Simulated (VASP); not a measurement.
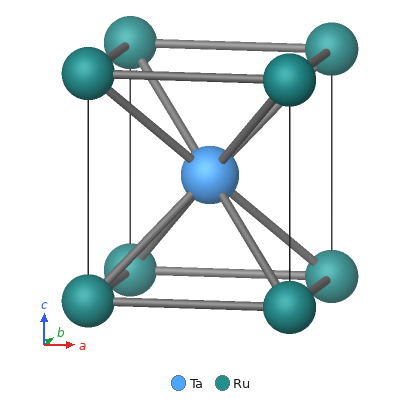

TaRu, space group P4/mmm (No. 123), a = 3.043 Å, b = 3.043 Å, c = 3.405 Å, α = 90.00°, β = 90.00°, γ = 90.00°. Source: coordinates from a relaxation with VASP Kohn-Sham DFT of a periodic cell, PBE with dDsC, VASP PAW PBE potentials, gw (VASP 6.6.1). Forms under 0.4 % of the area are left out.

**Which faces does the BFDH rule predict for this crystal?**

The forms computed, by share of the surface:

```json
{"form": "{100}", "faces": "4", "d (Å)": "3.043", "share of area (%)": "64.1"}
{"form": "{001}", "faces": "2", "d (Å)": "3.405", "share of area (%)": "35.9"}
```

The crystal is roughly equant (blocky). Widths along a, b and c stand as 1.00 : 1.00 : 0.89.

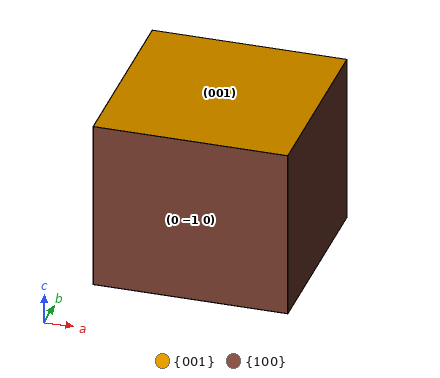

The computed shape, faces indexed. The rule is geometric and ignores bonding and growth conditions.

Timing: the VASP run behind this (2 atoms in its input) took 6.6 min (wall time) on one MPI rank of Intel Xeon Platinum 8488C (Sapphire Rapids). Command: `mpirun -np 1 vasp_std > vasp.out`. The host was shared, so the time is rough.
